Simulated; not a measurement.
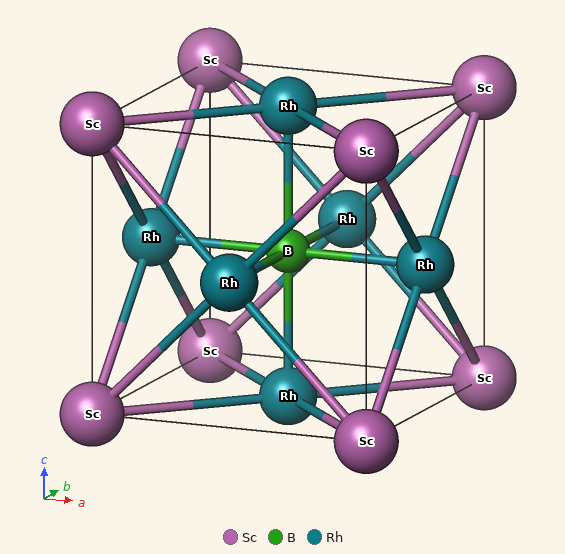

Ball-and-stick model, viewed slightly off an axis. The box is the conventional unit cell; atoms on or close to its faces, edges and corners are drawn wherever they repeat.

Q: Count the atoms and give the formula.

A: ScBRh₃. The cell holds 1 Sc, 1 B, 3 Rh, counting shared atoms by their share.

Q: Which textbook structure type do you recognise?

A: Cubic antiperovskite.

Q: How do the bonded atoms link up through the crystal?

A: The bonds build a three-dimensional framework.

Origin of the cell: a structure listed in the Materials Project. Earlier steps of the study may have refined or changed the cell and positions. It went into a calculation with the program.

At this level of theory the cell isn't at rest (compressed, at 19 GPa), so its distances can differ from those at equilibrium, the more so the softer the solid.

The revPBE+D3(BJ) single point behind this (5 atoms in its input) needed 4.5 s of wall time on one thread (processor not recorded). The program was a development build.
